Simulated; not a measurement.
Li (P6_3/mmc, No. 194): coordinates from a relaxation with DFT PBEsol, scalar-relativistic, plane waves, PAW.

```xyz
4
Lattice="3.0515 0.0000 0.0000 -1.5257 2.6427 0.0000 0.0000 0.0000 10.0133" Properties=species:S:1:pos:R:3 pbc="T T T"
Li    0.0000    0.0000    0.0000
Li    0.0000    1.7618    2.5033
Li    0.0000    0.0000    5.0066
Li    1.5257    0.8809    7.5100
```

Q: What will a dark-field STEM-like image along [310] show? Simulation: incoherent imaging, intensity Z^1.7 per atom, probe width 0.53 Å, thin sample. Shot noise and the speckle of an amorphous layer were added.

A: The columns repeat on a rectangular net of 1.00 × 10.01 Å (plane group p2mg). All columns are alike (Li). The shortest distance between visible columns is 1.00 Å in projection. Along the beam the structure repeats every 8.07 Å (by the cell; the image doesn't show it).

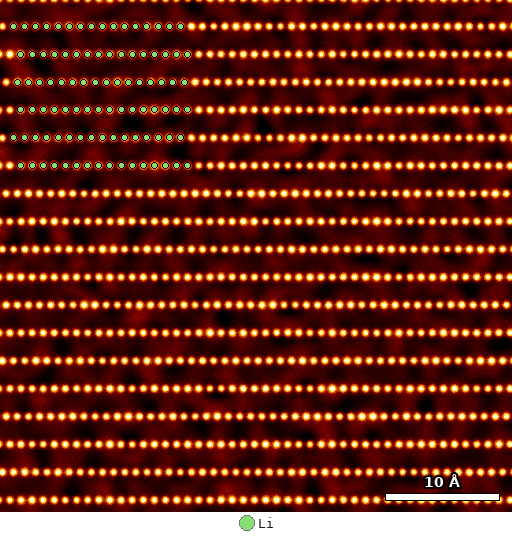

The simulated image, with the columns of the model marked in one corner.

Run time: the PBEsol cell relaxation behind this (4 atoms in its input) took 15 s of wall time on one thread (processor not recorded). The program was a development build.
